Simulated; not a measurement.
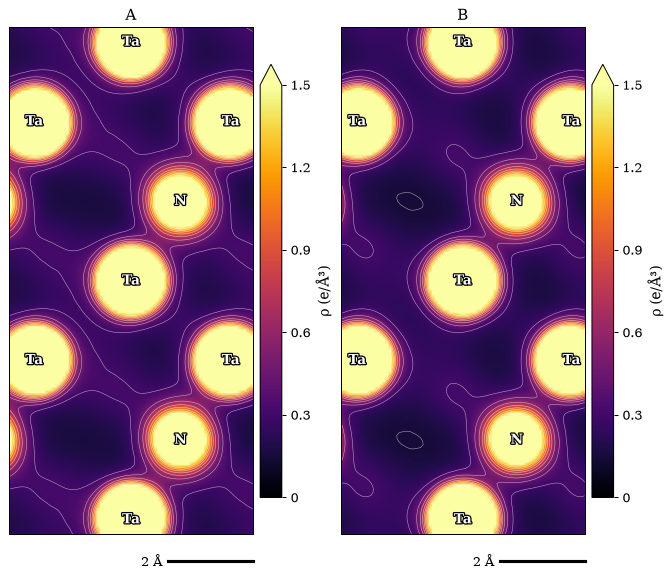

Ta$_{2}$N. The valence pseudo-density of two cells that differ in size and shape, on the (110) plane of each (indices in the axes of the calculation cell), at one length scale and on one colour scale: B has 13.8 Å³ an atom and A 12.7.

Space group P-1; a point of a scan over the structure, not its minimum; a cell that goes back to a database of computed crystals (as listed there, or changed since), not necessarily the ambient phase; computed without spin polarisation; PAW files of the earlier set (soft_1).

Method: DFT PBEsol, scalar-relativistic, plane waves, PAW.

Core electrons are frozen (PAW), and the valence fields are smoothed inside the atomic spheres.

> What changes from the larger cell to the smaller?

From the larger cell to the smaller, one Ta–N contact goes from 2.28 to 2.23 Å, and the density at its midpoint from 0.47 to 0.54 e/Å³; the pressure goes from −9 to 17 GPa.

Time and hardware: of two timed runs behind this (PBEsol single point; inputs of 3 atoms), the shorter needed 16 s of wall time and the longer 17 s, on 2 threads of Intel Xeon 6975P-C (Granite Rapids). The hosts were shared with other jobs. The program was a development build.
